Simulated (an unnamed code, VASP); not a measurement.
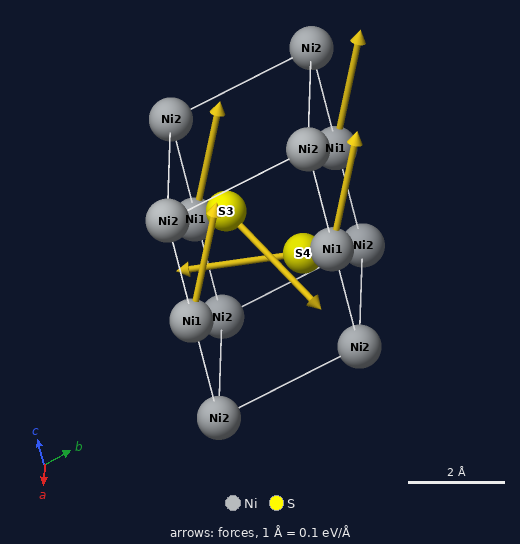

NiS (4 atoms) with its atoms moved off their places at random, by some hundredths of an ångström. The arrows are the forces from unnamed-code LAPW (all-electron). The parent cell is a structure as deposited in the Crystallography Open Database.

```
Ni S
1.0
     3.42500    0.00000    0.00000
    -1.71250    2.96614    0.00000
     0.00000    0.00000    5.34000
Ni S
2 2
Direct
  0.99100 0.98771 0.49404
  0.99879 0.00227 0.99957
  0.64771 0.32092 0.75287
  0.33334 0.67724 0.24887
```

The same cell was run in three programs or potential sets. Alike in all runs: functional PBE; k mesh 9 × 9 × 5 on the run's cell of 4 atoms; occupations fermi-dirac, width 0.05 eV; collinear spin, ferromagnetic start; no spin-orbit coupling. The table gives the size of the force on each atom, with the net force on the cell removed.

| program | force on Ni1 (eV/Å) | force on Ni2 (eV/Å) | force on S3 (eV/Å) | force on S4 (eV/Å) |
| --- | --- | --- | --- | --- |
| unnamed-code LAPW (all-electron) | 0.229 | 0.117 | 0.253 | 0.230 |
| unnamed code (unnamed-code PAW) | ? | ? | ? | ? |
| VASP (PBE potentials, release 64 Ni, S) | 0.232 | 0.117 | 0.256 | 0.233 |

Q: Estimate the row of the unnamed code (unnamed-code PAW).

A: 0.229 eV/Å on Ni1, 0.116 eV/Å on Ni2, 0.254 eV/Å on S3 and 0.232 eV/Å on S4. The medians of the other rows are 0.231, 0.117, 0.255, 0.232 eV/Å.

Q: How well do the programs agree?

A: The force on S3, the largest, spans 0.253 to 0.256 eV/Å. Against the median force vectors, the rows deviate by 0.001 eV/Å rms as a rule and by 0.002 eV/Å at most. With one functional throughout, the spread comes from potentials, basis sets and numerical settings. Deviations count direction as well as size.

Wall times: PBE single point in the unnamed code (2 runs), 79 s to 5.1 min each on 1 to 4 threads. They ran on various Intel Xeon processors. The times give a sense of scale, and aren't a controlled comparison. The hosts were shared, and the unnamed code was a development build.
